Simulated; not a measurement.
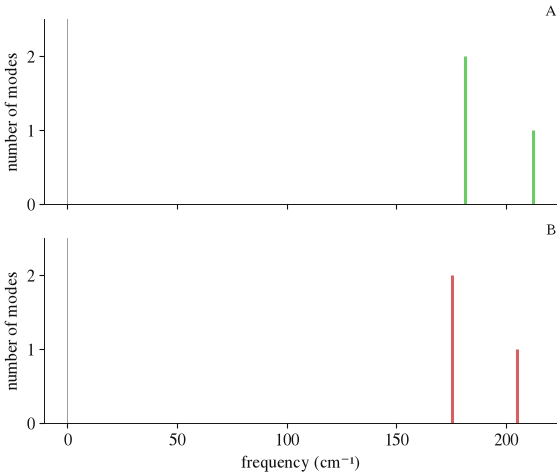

The figure compares two calculations of the zone-centre optical phonon frequencies (the three acoustic modes are left out). The first is for MnIr, space group P4/mmm (No. 123).

Cell as given: a = 2.607 Å, b = 2.607 Å, c = 3.589 Å, α = 90.00°, β = 90.00°, γ = 90.00°; 2 atoms.

How it was computed, with an electronic-structure code: harmonic phonon frequencies at the zone centre with atoms at rest in the given cell, without the long-range term of polar modes, the three translations left out, imaginary frequencies are negative; plane waves with PAW datasets, Γ-centred k mesh. Level: PBEsol, collinear spin. The state reached is ferromagnetic.

- wave cutoff: 420 eV
- k mesh: 16×16×12
- occupations: Gaussian
- smearing width: 0.2 eV
- volume relative to the relaxed cell: 0.98
- phonon method: linear response

In the second, the cell is expanded by 2.0 % in volume, to 12.44 Å³/atom, with its shape relaxed.

Question: Which of A and B is the second calculation, and what did the change do?

Answer: B. The highest mode falls from 212.5 to 205.2 cm⁻¹ (−3.4 %) and the lowest optical mode falls from 181.6 to 175.6 cm⁻¹ (−3.3 %). The shift of the highest mode amounts to a Grüneisen parameter of 1.73.

For both, limits of the calculation: metal sensitive to the k mesh.

Run times: of two timed runs behind this (PBEsol phonon), the shorter took 4 min of wall time and the longer 5.4 min, on one thread of Intel Xeon Platinum 8259CL (Skylake/Cascade Lake) or Intel Xeon Platinum 8488C (Sapphire Rapids). Launch command: `dft run input.yaml --threads 1 --pin off --max-ram 3072MiB --backend cpu --events-out ev --progress --plain --runs-dir out`. The hosts were shared, and the program was a development build.
